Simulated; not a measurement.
System: YS, space group Fm-3m (No. 225).

Starting cell:
```yaml
crystal:
  lattice:
    - [0.00000, 2.73020, 2.73020]
    - [2.73020, 0.00000, 2.73020]
    - [2.73020, 2.73020, 0.00000]
  atoms:
    - { symbol: Y, position: [0.50000, 0.50000, 0.50000] }
    - { symbol: S, position: [0.00000, 0.00000, 0.00000] }
```

How it was computed, with an electronic-structure code: elements put in turn on all sites of one element of the given relaxed cell, each crystal relaxed again keeping its symmetry; energy over elements is per atom, over the elements' standard states; plane waves with PAW datasets, Γ-centred k mesh; energies extrapolated to zero smearing. Level: PBEsol, no spin polarisation.

- wave cutoff: 420 eV

What does the calculation give for the formation energies of the crystals made by putting other elements on the sites of S? The cases: Se; Cl; Te.

The lowest is Se, at −1.8590 eV/atom; the next, Te, is 0.4786 eV/atom higher. In rising order: Se (−1.8590), Te (−1.3804), Cl (−1.2513), in eV/atom. The volume per atom, in Å³, is 23.1 for Se, 20.4 for Cl and 28.1 for Te.

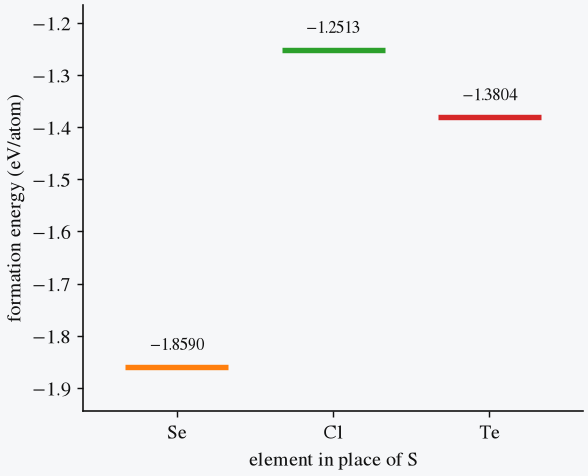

Limits of the calculation: no spin polarisation, a magnetic state may lie lower; odd electron count without spin.

Run times: 4 timed runs behind this (PBEsol cell relaxation; inputs of 2 atoms) took 6.7 to 20 s of wall time each, on 1 to 2 threads of Arm Neoverse V1 or Arm Neoverse V2. Launch command of the longest: `dft run input.yaml --threads 1 --pin off --max-ram 2560MiB --backend cpu --events-out ev --progress --plain --runs-dir out`. The hosts were shared, and the program was a development build.
